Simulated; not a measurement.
Consider Mo2N.

Input file:

```
crystal:
  lattice:
    - [-2.105592907, 2.105592907, 3.9245600171]
    - [2.105592907, -2.105592907, 3.9245600171]
    - [2.105592907, 2.105592907, -3.9245600171]
  atoms:
    - { symbol: Mo, position: [0.2634264395, 0.2634264395, 0.0] }
    - { symbol: Mo, position: [0.0134264395, 0.5134264395, 0.5] }
    - { symbol: Mo, position: [0.4865735605, 0.9865735605, 0.5] }
    - { symbol: Mo, position: [0.7365735605, 0.7365735605, 0.0] }
    - { symbol: "N", position: [0.0, 0.0, 0.0] }
    - { symbol: "N", position: [0.75, 0.25, 0.5] }
basis:
  ecutwfc: 500
kpoints:
  mp_grid: { grid: [12, 12, 12] }
hamiltonian:
  xc: r2scan
scf:
  occupations: { method: gaussian, width: 0.1 }
output:
  forces: true
  stress: true
  eigenvalues: true
  write_density: true
  write_potential: true
  elf: true
  volumetric_format: npy
relax:
  adjacent_minimum: "off"
  f_tol: 0.01
  max_steps: 30
  cell: { stress_tol: 0.1, fix: [volume] }
```

Command:

```sh
dft run input.yaml --threads 1 --pin off --max-ram 2560MiB --backend cpu --events-out ev --progress --plain --runs-dir out
```

Below, planes, directions and counts refer to the conventional cell (a = 4.22 Å, b = 4.22 Å, c = 7.83 Å, α = 90.00°, β = 90.00°, γ = 90.00°).

The fields are those of the relaxed geometry.

Space group I4₁/amd; changed on purpose from its base cell (volume × 0.97, shape and atoms relaxed); computed pressure about 10 GPa in this cell; computed without spin polarisation.

Method: DFT r2SCAN, scalar-relativistic, plane waves, PAW.

What can the converged valence pseudo-density and electron localisation function tell about the bonding?

Mo–N (2.07 Å): the density is about 0.74 e/Å³ at the midpoint; the ELF peaks at about 0.80 in the valence shell of N, 0.6 Å from its nucleus, and drops to about 0.20 between the two atoms.
Mo–Mo (2.72 Å): the density is about 0.41 e/Å³ at the midpoint; the ELF is about 0.35 at the midpoint.

Metal or insulator at this level of theory?

It has no gap at the Fermi level in this calculation; for some compounds with open d or f shells that is a failure of the functional, or of the magnetic order tried, and not a property.

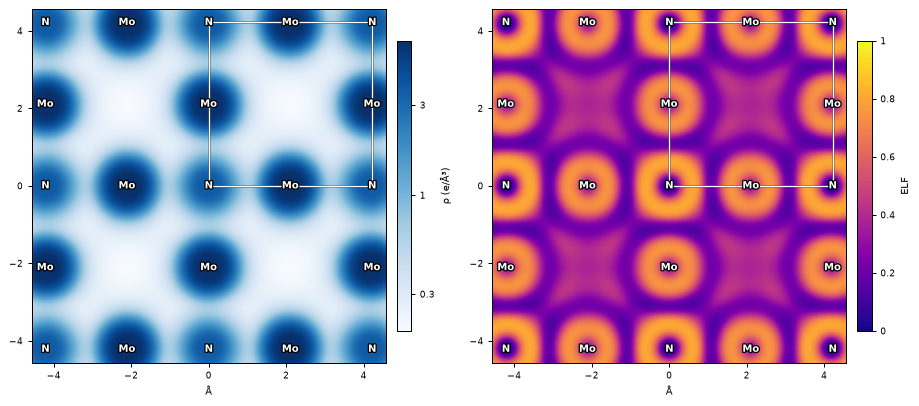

Computed valence pseudo-density and electron localisation function on the (001) plane of the conventional cell, in this order. 

In a PAW calculation such maps are meaningful between the atoms, not at the nuclei.

The r2SCAN fixed-volume relaxation behind this (6 atoms in its input) took 2.3 min on one thread of Intel Xeon Platinum 8488C (Sapphire Rapids). The host was shared, and the program was a development build.
